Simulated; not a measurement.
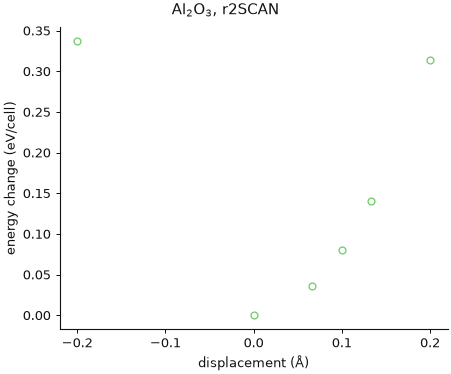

The plot gives the computed energy change against displacement for Al₂O₃, space group R-3 (No. 148).

Starting cell:
```yaml
crystal:
  lattice:
    - [2.40092, 1.38617, 4.46845]
    - [-2.40092, 1.38617, 4.46845]
    - [0.00000, -2.77235, 4.46845]
  atoms:
    - { symbol: Al, position: [0.00000, 0.00000, 0.00000] }
    - { symbol: Al, position: [0.50000, 0.50000, 0.50000] }
    - { symbol: Al, position: [0.69325, 0.69325, 0.69325] }
    - { symbol: Al, position: [0.30675, 0.30675, 0.30675] }
    - { symbol: O, position: [0.39628, 0.10766, 0.72059] }
    - { symbol: O, position: [0.89234, 0.27941, 0.60372] }
    - { symbol: O, position: [0.27941, 0.60372, 0.89234] }
    - { symbol: O, position: [0.72059, 0.39628, 0.10766] }
    - { symbol: O, position: [0.10766, 0.72059, 0.39628] }
    - { symbol: O, position: [0.60372, 0.89234, 0.27941] }
```

Method: one atom of a crystal moved along a line, all else fixed, by plane-wave density functional theory with PAW datasets, free energies less that of the undisturbed cell; scalar-relativistic. Level: r2SCAN, no spin polarisation.

| setting | value |
| --- | --- |
| wave cutoff | 500 eV |
| k mesh | 6×6×6 |
| occupations | Gaussian |
| smearing width | 0.05 eV |
| k shift | (0, 0, 0) (mesh steps) |
| start | relaxed |
| moved atom | 5 |
| direction | (0, 0, 1) (Cartesian unit vector) |

The points at displacement −0.1333 Å, −0.0667 Å and 0.1667 Å are left out of the plot. What values does the calculation give there?

```csv
displacement (Å),energy change (eV/cell)
-0.1333,0.1482
-0.0667,0.0367
0.1667,0.2195
```

Time and hardware: 9 of the runs behind this (r2SCAN single point; inputs of 10 atoms) took 9.8 to 62 s of wall time each (median 48 s), on 2 threads of Arm Neoverse V1 or Arm Neoverse V2. Launch command: `dft run input.yaml --threads 2 --pin off --max-ram 5120MiB --backend cpu --events-out ev --progress --plain --runs-dir out`. The hosts were shared, so the times are rough. The program was a development build.
